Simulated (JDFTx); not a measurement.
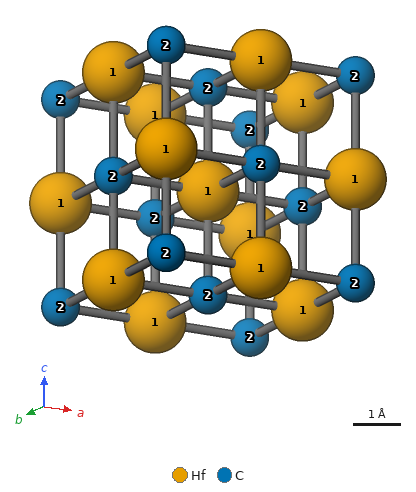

The structure (ball-and-stick view of the cell 4 times as large as that of the calculation, set on its symmetry axes, seen at an oblique angle; atoms are numbered from 1 in the order of the input). An atom can appear more than once, as a periodic image. Near neighbours in the periodic cell (some may lie outside the picture): Hf has 6 C at 2.33 Å; C has 6 Hf at 2.33 Å.

# Electronic-structure run of HfC

The run: band-structure run of HfC (Fm-3m, 2 atoms in the cell). Method and program: Kohn-Sham DFT of a periodic cell, PBEsol, SG15-PBE-1.2, no spin polarisation (JDFTx 1.7.0 (patched build)).

The structure derives from an entry of the Crystallography Open Database.

Log
```
*************** JDFTx 1.7.0 (patched build) ***************

Input parsed successfully to the following command list (including defaults):
[... the input with its defaults ...]

---------- Initializing the Grid ----------
R =
[            0      4.39361      4.39361  ]
[      4.39361            0      4.39361  ]
[      4.39361      4.39361            0  ]
unit cell volume = 169.627
G =
[  -0.715036   0.715036   0.715036  ]
[   0.715036  -0.715036   0.715036  ]
[   0.715036   0.715036  -0.715036  ]
Minimum fftbox size, Smin = [  56  56  56  ]
Chosen fftbox size, S = [  56  56  56  ]

---------- Initializing tighter grid for wavefunction operations ----------
R =
[            0      4.39361      4.39361  ]
[      4.39361            0      4.39361  ]
[      4.39361      4.39361            0  ]
unit cell volume = 169.627
G =
[  -0.715036   0.715036   0.715036  ]
[   0.715036  -0.715036   0.715036  ]
[   0.715036   0.715036  -0.715036  ]
Minimum fftbox size, Smin = [  40  40  40  ]
Chosen fftbox size, S = [  40  40  40  ]

---------- Exchange Correlation functional ----------
Initalized PBEsol GGA exchange.
Initalized PBEsol GGA correlation.

---------- Setting up pseudopotentials ----------
Width of ionic core gaussian charges (only for fluid interactions / plotting) set to 0

Reading pseudopotential file 'pseudo/Hf.upf':
  'Hf' pseudopotential, 'PBE' functional
  Generated using ONCVPSP code by D. R. Hamann
  26 valence electrons, 0 orbitals, 8 projectors, 602 radial grid points, with lMax = 3
  Core radius for overlap checks: 2.66 bohrs.

Reading pseudopotential file 'pseudo/C.upf':
  'C' pseudopotential, 'PBE' functional
  Generated using ONCVPSP code by D. R. Hamann
  4 valence electrons, 0 orbitals, 4 projectors, 602 radial grid points, with lMax = 1
  Core radius for overlap checks: 1.23 bohrs.

Initialized 2 species with 2 total atoms.

Folded 50 k-points by 1x1x1 to 50 k-points.

---------- Setting up k-points, bands, fillings ----------
No reducable k-points.
Computing the number of bands and number of electrons
Calculating initial fillings.
nElectrons:  30.000000   nBands: 22   nStates: 50

----- Setting up reduced wavefunction bases (one per k-point) -----
average nbasis = 2861.700 , ideal nbasis = 2864.471

---------- Setting up ewald sum ----------
Optimum gaussian width for ewald sums = 1.995503 bohr.
Real space sum over 1331 unit cells with max indices [  5  5  5  ]
Reciprocal space sum over 2197 terms with max indices [  6  6  6  ]

---------- Allocating electronic variables ----------
Reading n from file 'run.n' ... done
Initializing wave functions:  (No orbitals for LCAO)  bandwidth-limited random numbers

----------- Band structure minimization -------------
Minimization will be done independently for each quantum number.

---- Minimization of quantum number:     0  [ +0.0000000 +0.0000000 +0.0000000 ]  0.040000000 ----
BandDavidson: Iter:   0  Eband: +1.142213490036921
BandDavidson: Iter:   1  Eband: +0.817990788244067  dEband: -3.242227e-01
BandDavidson: Iter:   2  Eband: +0.651842115913300  dEband: -1.661487e-01
BandDavidson: Iter:   3  Eband: +0.547700314346062  dEband: -1.041418e-01
[... 830 lines of inner loops ...]
BandDavidson: Iter:  12  Eband: +0.484786001528700  dEband: -1.633170e-06
BandDavidson: Iter:  13  Eband: +0.484785540149923  dEband: -4.613788e-07
BandDavidson: Converged (dEband<1.000000e-06)
	FillingsUpdate:  mu: +0.887928208  nElectrons: 30.000000
WARNING: these k-points are no uniform mesh, so that mu and the fillings of partly filled bands are only those of these points: take mu from the calculation that made the density or potential.

Dumping 'bands.eigStats' ...
	eMin: -1.373112 at state 20 ( [ +0.000000 +0.000000 +0.000000 ] spin 0 )
	HOMO: +0.887540 at state 1 ( [ +0.071429 +0.000000 +0.071429 ] spin 0 )
	mu  : +0.887928
	LUMO: +0.889663 at state 2 ( [ +0.142857 +0.000000 +0.142857 ] spin 0 )
	eMax: +1.411242 at state 16 ( [ +0.187500 +0.187500 +0.375000 ] spin 0 )
	HOMO-LUMO gap: +0.002124
	Optical gap  : +0.020971 at state 2 ( [ +0.142857 +0.000000 +0.142857 ] spin 0 )
Done!
```

The run was set up as follows.

The input
```
lattice \
    0.0000000000     4.3936132398     4.3936132398 \
    4.3936132398     0.0000000000     4.3936132398 \
    4.3936132398     4.3936132398     0.0000000000
coords-type Cartesian
ion Hf     4.3936132398     4.3936132398     4.3936132398 1
ion C      0.0000000000     0.0000000000     0.0000000000 1

ion-species pseudo/Hf.upf
ion-species pseudo/C.upf
elec-cutoff 50 400
elec-ex-corr gga-PBEsol
elec-smearing Fermi 0.0018374661
elec-n-bands 22
electronic-minimize nIterations 30 energyDiffThreshold 1e-06
davidson-band-ratio 1.3
forces-output-coords Cartesian
include path.kpoints
symmetries none
fix-electron-density run.$VAR

dump-name bands.$VAR
dump End Ecomponents EigStats BandEigs Kpoints Forces
```

File path.kpoints
```
kpoint +0.0000000000 +0.0000000000 +0.0000000000 0.020000000000
kpoint +0.0714285714 +0.0000000000 +0.0714285714 0.020000000000
kpoint +0.1428571429 +0.0000000000 +0.1428571429 0.020000000000
kpoint +0.2142857143 +0.0000000000 +0.2142857143 0.020000000000
kpoint +0.2857142857 +0.0000000000 +0.2857142857 0.020000000000
kpoint +0.3571428571 +0.0000000000 +0.3571428571 0.020000000000
kpoint +0.4285714286 +0.0000000000 +0.4285714286 0.020000000000
kpoint +0.5000000000 +0.0000000000 +0.5000000000 0.020000000000
kpoint +0.5000000000 +0.0833333333 +0.5833333333 0.020000000000
kpoint +0.5000000000 +0.1666666667 +0.6666666667 0.020000000000
kpoint +0.5000000000 +0.2500000000 +0.7500000000 0.020000000000
kpoint +0.4375000000 +0.3125000000 +0.7500000000 0.020000000000
kpoint +0.3750000000 +0.3750000000 +0.7500000000 0.020000000000
kpoint +0.3281250000 +0.3281250000 +0.6562500000 0.020000000000
kpoint +0.2812500000 +0.2812500000 +0.5625000000 0.020000000000
kpoint +0.2343750000 +0.2343750000 +0.4687500000 0.020000000000
kpoint +0.1875000000 +0.1875000000 +0.3750000000 0.020000000000
kpoint +0.1406250000 +0.1406250000 +0.2812500000 0.020000000000
kpoint +0.0937500000 +0.0937500000 +0.1875000000 0.020000000000
kpoint +0.0468750000 +0.0468750000 +0.0937500000 0.020000000000
kpoint +0.0000000000 +0.0000000000 +0.0000000000 0.020000000000
kpoint +0.0833333333 +0.0833333333 +0.0833333333 0.020000000000
kpoint +0.1666666667 +0.1666666667 +0.1666666667 0.020000000000
kpoint +0.2500000000 +0.2500000000 +0.2500000000 0.020000000000
kpoint +0.3333333333 +0.3333333333 +0.3333333333 0.020000000000
kpoint +0.4166666667 +0.4166666667 +0.4166666667 0.020000000000
kpoint +0.5000000000 +0.5000000000 +0.5000000000 0.020000000000
kpoint +0.5250000000 +0.4500000000 +0.5250000000 0.020000000000
kpoint +0.5500000000 +0.4000000000 +0.5500000000 0.020000000000
kpoint +0.5750000000 +0.3500000000 +0.5750000000 0.020000000000
kpoint +0.6000000000 +0.3000000000 +0.6000000000 0.020000000000
kpoint +0.6250000000 +0.2500000000 +0.6250000000 0.020000000000
kpoint +0.5625000000 +0.2500000000 +0.6875000000 0.020000000000
kpoint +0.5000000000 +0.2500000000 +0.7500000000 0.020000000000
kpoint +0.5000000000 +0.2916666667 +0.7083333333 0.020000000000
kpoint +0.5000000000 +0.3333333333 +0.6666666667 0.020000000000
kpoint +0.5000000000 +0.3750000000 +0.6250000000 0.020000000000
kpoint +0.5000000000 +0.4166666667 +0.5833333333 0.020000000000
kpoint +0.5000000000 +0.4583333333 +0.5416666667 0.020000000000
kpoint +0.5000000000 +0.5000000000 +0.5000000000 0.020000000000
kpoint +0.4791666667 +0.4791666667 +0.5416666667 0.020000000000
kpoint +0.4583333333 +0.4583333333 +0.5833333333 0.020000000000
kpoint +0.4375000000 +0.4375000000 +0.6250000000 0.020000000000
kpoint +0.4166666667 +0.4166666667 +0.6666666667 0.020000000000
kpoint +0.3958333333 +0.3958333333 +0.7083333333 0.020000000000
kpoint +0.3750000000 +0.3750000000 +0.7500000000 0.020000000000
kpoint +0.6250000000 +0.2500000000 +0.6250000000 0.020000000000
kpoint +0.5833333333 +0.1666666667 +0.5833333333 0.020000000000
kpoint +0.5416666667 +0.0833333333 +0.5416666667 0.020000000000
kpoint +0.5000000000 +0.0000000000 +0.5000000000 0.020000000000
```

Launched with:
```bash
jdftx -c 1 -i bands.in -o bands.out
```

Summary

| quantity | value |
| --- | --- |
| outcome | converged |
| space group (tolerance 0.01 Å) | Fm-3m (225) |
| electrons treated | 30 |
| gap on the band path | 0.00 eV |
| hardware | 1 thread of Intel Xeon (Sapphire Rapids), 32 GiB of memory available, shared host |
| wall time | 36 s |
| peak memory | 0.11 GiB |

Points of doubt noted for this run: coarse mesh. Spin–orbit coupling is left out, which matters for Hf.
